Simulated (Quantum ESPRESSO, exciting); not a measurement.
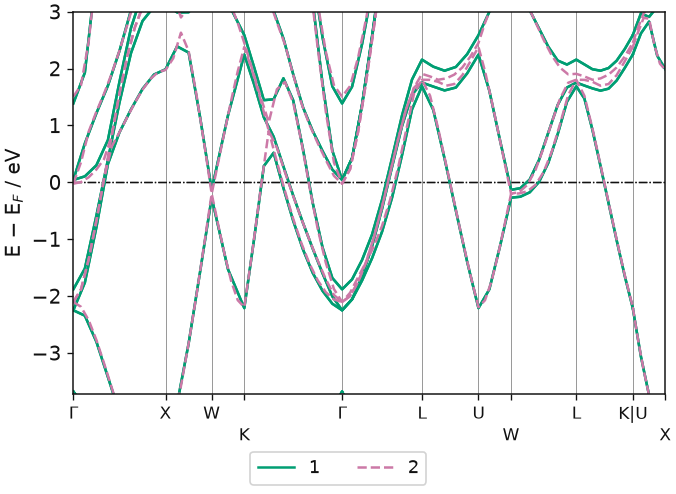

Band structures of rocksalt TaN, space group Fm-3m (No. 225), 2 atoms in the primitive cell (cubic a = 4.423 Å), by two methods on the same cell. Each is counted from its own Fermi level.

Q: Which curve is which? The methods: LDA+SOC (Quantum ESPRESSO), LDA (exciting).

A: 1 is LDA+SOC (Quantum ESPRESSO); 2 is LDA (exciting). LDA+SOC (Quantum ESPRESSO) gives a metal and LDA (exciting) gives a metal. Spin-orbit coupling splits levels that are degenerate without it.

Settings. LDA+SOC (Quantum ESPRESSO): PseudoDojo 0.4 FR PBE standard, spin-orbit coupling, no magnetisation, 10×10×10 k mesh, 1143 eV cutoff, Fermi-Dirac smearing of 0.05 eV (Quantum ESPRESSO 7.5). LDA (exciting): all-electron LAPW+lo, shipped species files, valence relativity iora*, no spin polarisation, no spin-orbit coupling, 10×10×10 k mesh, Fermi-Dirac smearing of 0.05 eV (exciting sodium).

The two runs differ in program as well. The usual form of TaN is the ε phase (P-62m). LDA+SOC (Quantum ESPRESSO): the potentials were made for another functional. The cell is at −14 GPa in LDA+SOC.

Wall-clock times with 2 atoms in the input: LDA band structure with spin-orbit coupling in Quantum ESPRESSO, 1.8 min on one thread of Intel Xeon Platinum 8581C (Emerald Rapids). Time covers all that its run computed. The hosts were shared, so the times are rough.
